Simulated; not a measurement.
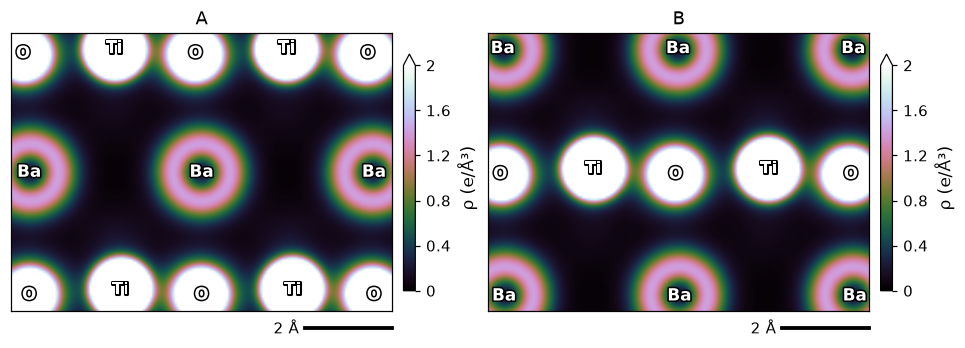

BaTiO3. The valence charge density (pseudo) of two cells that differ in size and shape, on the (101̄) plane of each (indices in the axes of the calculation cell), at one length scale and on one colour scale; one has 12.5 and the other 13.1 Å³ an atom.

These are results of DFT, PBE, PAW with the program's default frozen-core files, scalar-relativistic, not measurements.

Core electrons are frozen (PAW), and the valence fields are smoothed inside the atomic spheres.

The larger cell:

```
CELL_PARAMETERS angstrom
2.85594 1.64888 2.31773
-2.85594 1.64888 2.31773
0.00000 -3.29776 2.31773
ATOMIC_POSITIONS crystal
Ba 0.00000 0.00000 0.00000
Ti 0.51400 0.51400 0.51400
O 0.49160 0.49160 0.98150
O 0.49160 0.98150 0.49160
O 0.98150 0.49160 0.49160
```

The smaller cell: a = 3.964 Å, b = 3.964 Å, c = 3.964 Å, α = 91.01°, β = 91.01°, γ = 91.01°.

Which panel shows the smaller cell, and what does the compression change?

Panel A is the smaller cell, by 5 % in volume. From the larger cell to the smaller, Ti–O goes from 1.89 to 1.86 Å, and the density at its midpoint from 0.85 to 0.91 e/Å³; Ba–O goes from 2.80 to 2.73 Å, and the density at its midpoint from 0.21 to 0.24 e/Å³; the pressure goes from 1.5 to 11 GPa; the Kohn–Sham gap goes from 2.4 eV to 2.5 eV.

Timing: of two timed runs behind this (inputs of 5 atoms), the shorter took 9 s of wall time and the longer 12 s, on 2 threads of Arm Neoverse V1 or Intel Xeon Platinum 8375C (Ice Lake). Launch command: `dft run input.yaml --threads 2 --pin off --max-ram 6144MiB --backend cpu --events-out ev --progress --plain --runs-dir out`. The hosts were shared, and the program was a development build.
